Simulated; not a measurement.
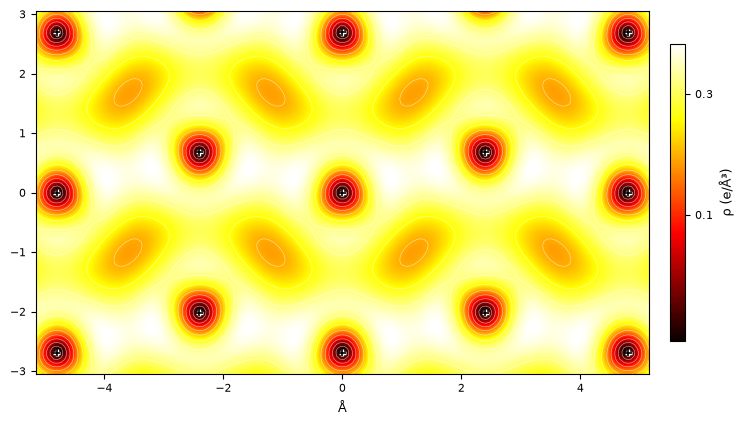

The valence charge density (pseudo) on a plane through atoms (crosses mark nuclei in the plane).

The calculation used Kohn-Sham DFT of a periodic cell, HSE06, built-in PAW.

Candidates:
A. TiPt, a = 3.17 Å, b = 3.17 Å, c = 3.17 Å, α = 90.00°, β = 90.00°, γ = 90.00°. Space group Pm-3m; computed pressure about −3 GPa in this cell.
B. Si, a = 4.81 Å, b = 4.81 Å, c = 2.69 Å, α = 90.00°, β = 90.00°, γ = 90.00°. Space group I4₁/amd; a structure from a database of computed crystals, not necessarily the ambient phase; computed pressure about −3 GPa in this cell.
C. InP, a = 5.54 Å, b = 5.54 Å, c = 5.54 Å, α = 90.00°, β = 90.00°, γ = 90.00°. Space group Fm-3m; a structure from a database of computed crystals, not necessarily the ambient phase; computed pressure about −2 GPa in this cell.

**Which candidate gave the map?**

Candidate B: Si on the (100) plane of the conventional cell, which holds Si. Si–Si (2.50 Å): ρ is about 0.44 e/Å³ halfway.

Timing: 3 timed runs behind this (HSE06 single point; inputs of 2 atoms) took 19 to 25 s of wall time each, on one NVIDIA H100 GPU, with 2 threads of AMD EPYC 7R13 (Zen 3). The hosts were shared, so the times are rough. The program was a development build.
